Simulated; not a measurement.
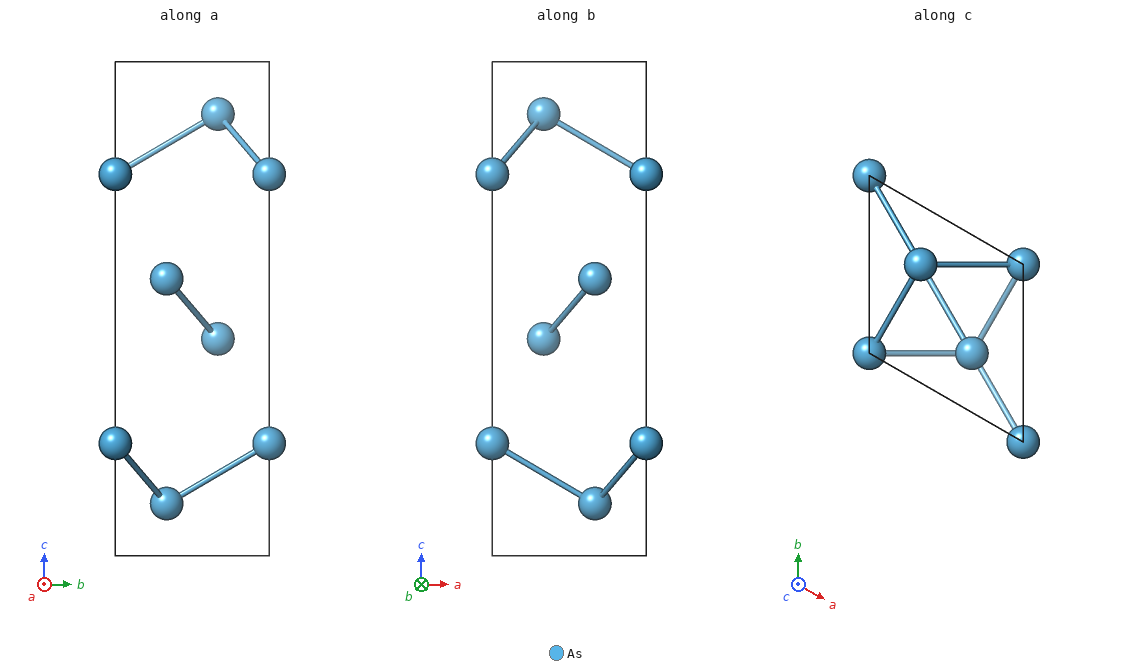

We look at a ball-and-stick model of the crystal along the a axis, along the b axis and along the c axis. The parallelepiped is the conventional unit cell.

The cell measures a = 3.68 Å, b = 3.68 Å, c = 10.24 Å, α = 90.00°, β = 90.00°, γ = 120.00°.

The composition is As.

Question: What are the crystal system and the lattice centring?

Answer: Rhombohedral (trigonal R) lattice; the crystal system is trigonal.

Question: Name the space group.

Answer: R-3m (No. 166), with As on 6c.

Question: Structure type?

Answer: Α-arsenic (A7) type.

Question: What is As bonded to?

Answer: Three As in a trigonal pyramidal arrangement at about 2.5 Å.

Question: Does the bonding give isolated units, chains, sheets or a framework?

Answer: The contacts within bonding distance build As layers parallel to (001).

Source of the structure: a measured structure from the Crystallography Open Database. The cell was then strained or its atoms displaced on purpose. It was the input of a calculation with the program.

Time and hardware: the run behind this (2 atoms in its input) took 10 s of wall time on one thread of Arm Neoverse V1, with a peak memory of 0.43 GiB. The host was shared with other jobs. The program was a development build.
